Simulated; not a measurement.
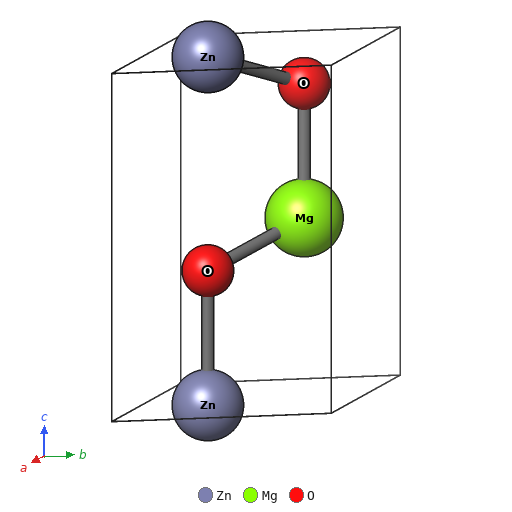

System: MgZnO₂, space group P3m1 (No. 156). The picture shows the cell.

Structure:
```
CELL_PARAMETERS angstrom
3.30570 0.00000 0.00000
-1.65285 2.86282 0.00000
0.00000 0.00000 5.20910
ATOMIC_POSITIONS crystal
Zn 0.66667 0.33333 0.00318
Mg 0.33333 0.66667 0.49674
O 0.66667 0.33333 0.38934
O 0.33333 0.66667 0.88273
```

Method: Born effective charges by linear response at the zone centre, in units of the proton charge, Cartesian axes of the given cell; plane-wave DFT, no spin polarisation. Level: PBE.

- k mesh: 8×8×6
- occupations: fixed
- potentials: built-in PAW
- wave cutoff: 420 eV
- density cutoff: 1680 eV
- program settings: xc grid level 2, xc grid task dfpt_response

Predict the mean Born effective charge of each atom. The cases: Zn; Mg; O 1; O 2.

The largest in size is that of O 2, −2.08 e, and the charges add up to 0.00 e. O 1 is the most anisotropic: its diagonal components run from −2.14 to −1.73 e. The Born charge xx, in e, is 2.118 for Zn, 1.806 for Mg, −1.733 for O 1 and −2.191 for O 2. The Born charge zz, in e, is 1.928 for Zn, 2.053 for Mg, −2.137 for O 1 and −1.844 for O 2.

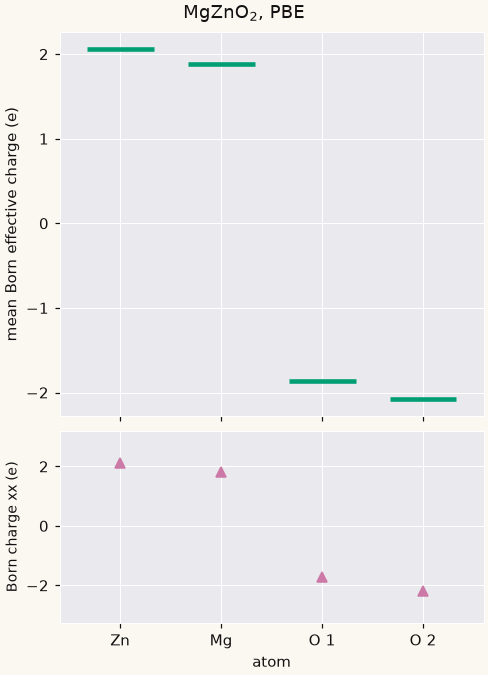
